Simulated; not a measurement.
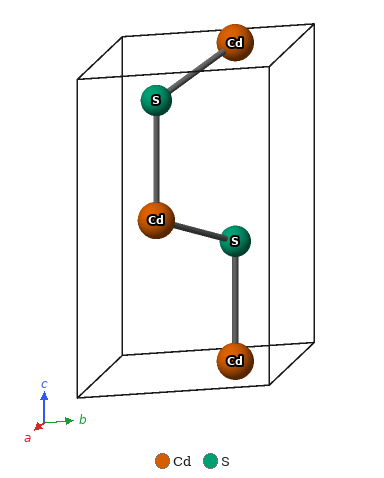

Drawn in the ball-and-stick manner and seen slightly off an axis. Thin lines show the conventional unit cell, with boundary atoms drawn in all their periodic places. Cell: a = 4.20 Å, b = 4.20 Å, c = 6.83 Å, α = 90.00°, β = 90.00°, γ = 120.00°.

The model was built from a structure as deposited in the Crystallography Open Database. Earlier steps of the study, as a rule a relaxation of our own, may have changed the cell and positions, so they can lie some per cent off the listed ones. The program was used for an electronic-structure calculation on it.

In words:

Composition: CdS. Space group P6_3mc (No. 186), lattice primitive hexagonal. Prototype: wurtzite. The cell holds 4 atoms (2 Cd, 2 S), Z = 2. Cd is coordinated by four S in a tetrahedral arrangement at about 2.6 Å. S is linked to four Cd in a tetrahedral arrangement at about 2.6 Å. The bonds build a three-dimensional framework.

Method used: unnamed code, DFT LDA, scalar-relativistic, plane waves, PAW. It ran with an energy cutoff of 420 eV, k-grid 6×6×4, Gaussian smearing of 0.02 eV, no spin polarisation.

Metal or not?

A semiconductor at this level, with a gap of 0.83 eV, direct.

How are the electrons shared out in a Bader analysis?

Cd +0.78 e; S -0.78 e.

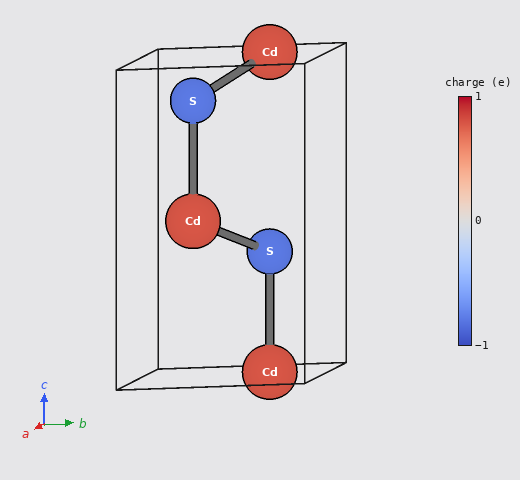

The atoms coloured by those charges. The run's cell of 4 atoms is drawn, so axes and origin can differ from the first picture.

Is this an equilibrium geometry for the method given?

No. All forces vanish to within 0.01 eV/Å. The pressure is -4.9 GPa, so the cell would contract.

Run time: the LDA single point behind this (4 atoms in its input) took 61 s of wall time on one thread of Arm Neoverse V2, with a peak memory of 0.48 GiB. The command was `dft run input.yaml --threads 1 --pin off --max-ram 2560MiB --backend cpu --events-out ev --progress --plain --runs-dir out`. The host was shared with other jobs. The program was a development build.
